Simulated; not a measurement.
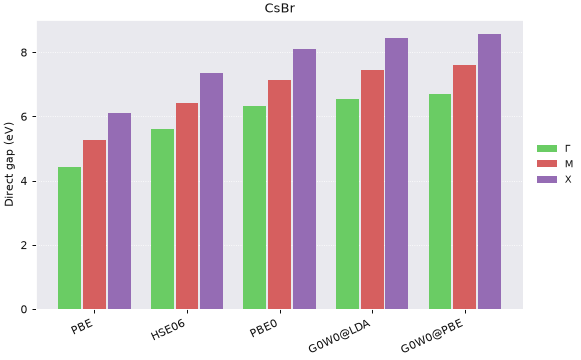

Direct gap at each named k point, by several methods on one cell of CsCl-type CsBr, space group Pm-3m (No. 221), 2 atoms in the cell, relaxed with r2SCAN; cubic a = 4.320 Å. All runs are without spin-orbit coupling and carry no moments.

**How do the methods rank at Γ?**

From low to high: PBE 4.44, HSE06 5.61, PBE0 6.32, G0W0@LDA 6.53, G0W0@PBE 6.69 eV.

```
  method  program  Γ (eV)  M (eV)  X (eV)
     PBE  unnamed    4.44    5.26    6.12
   HSE06  unnamed    5.61    6.42    7.34
    PBE0  unnamed    6.32    7.15    8.09
G0W0@LDA  unnamed    6.53    7.45    8.44
G0W0@PBE  unnamed    6.69    7.59    8.58
```

Settings. PBE: built-in PAW set, 6×6×6 k mesh, 420 eV cutoff, Fermi-Dirac smearing of 0.02 eV. HSE06: built-in PAW set, 4×4×4 k mesh, 420 eV cutoff, fixed occupations. PBE0: built-in PAW set, 4×4×4 k mesh, 420 eV cutoff, fixed occupations. G0W0@LDA: LDA, built-in PAW set, 4×4×4 k mesh, 420 eV cutoff, fixed occupations, G0W0 with empty bands 303, screening cutoff 140 eV and frequency treatment contour deformation. G0W0@PBE: PBE, built-in PAW set, 4×4×4 k mesh, 420 eV cutoff, fixed occupations, G0W0 with empty bands 303, screening cutoff 140 eV and frequency treatment contour deformation.

These are five of the 12 methods that were run on this cell. Spin-orbit coupling is left out, which matters for Cs and Br. HSE06, PBE0 and G0W0@LDA: the PAW data sets were made with another functional. G0W0@LDA and G0W0@PBE: the k mesh is thin for GW. LDA, GGA and most meta-GGA functionals understate gaps. The GW values are at finite bands, cutoffs and mesh, short of the basis limit.

Cost: 5 timed runs behind this (inputs of 2 atoms) took 1.8 to 62 s of wall time each (median 46 s), on 2 to 4 threads of Arm Neoverse V1 or Intel Xeon at 2.5 GHz (Skylake/Cascade Lake), where recorded. Among them: PBE single point, 1.8 s on 4 threads; PBE0 single point, 42 s on 2 threads; HSE06 single point, 46 s on 4 threads. This isn't a like-for-like benchmark. Some hosts were shared, and the program was a development build.
